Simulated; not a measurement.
Si$_{24}$C$_{24}$O (cell with a defect), 49 atoms, a = 8.00 Å, b = 8.00 Å, c = 8.00 Å, α = 84.05°, β = 84.05°, γ = 84.05°.

Level of theory: DFT PBE, scalar-relativistic, plane waves, PAW.

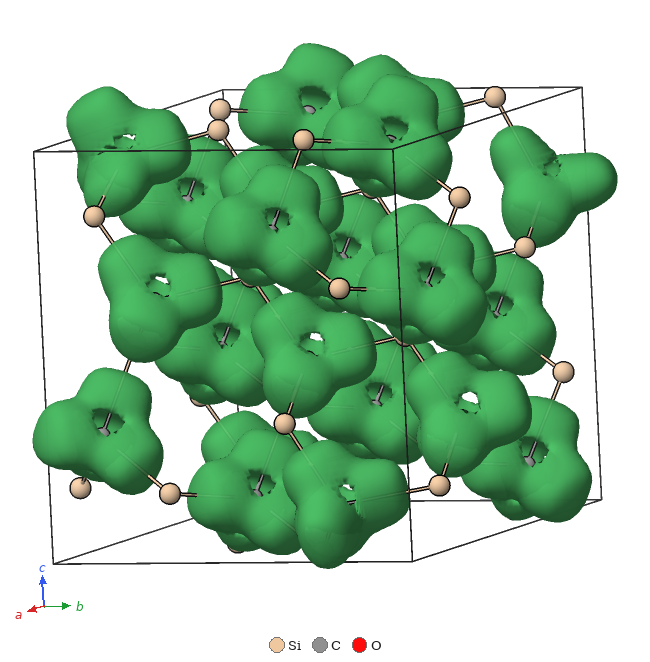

Si$_{24}$C$_{24}$O (cell with a defect). Isosurface of the electron localisation function at 0.7 (green), seen at an oblique angle. Only the valence region is drawn (cores and ρ < 0.01 e/Å³ removed). Sticks mark near contacts.

Where are the electrons localised?

Answer. The ELF exceeds this value in 24 regions on C in which the atom's valence shell and bonds are merged and one region on O in which the atom's valence shell and bonds are merged, counted in one cell of 49 atoms. Any copies at cell faces, edges or corners count once. Profiles from the grid: Si–O (1.78 Å): the ELF peaks at about 0.85 between the atoms. Si–C (1.84 Å): the ELF peaks at about 0.95 between the atoms.

Cost: the PBE relaxation behind this (49 atoms in its input) needed 44 s of wall time on 4 threads of Arm Neoverse V2, with a peak memory of 1.8 GiB. The host was shared, and the program was a development build.
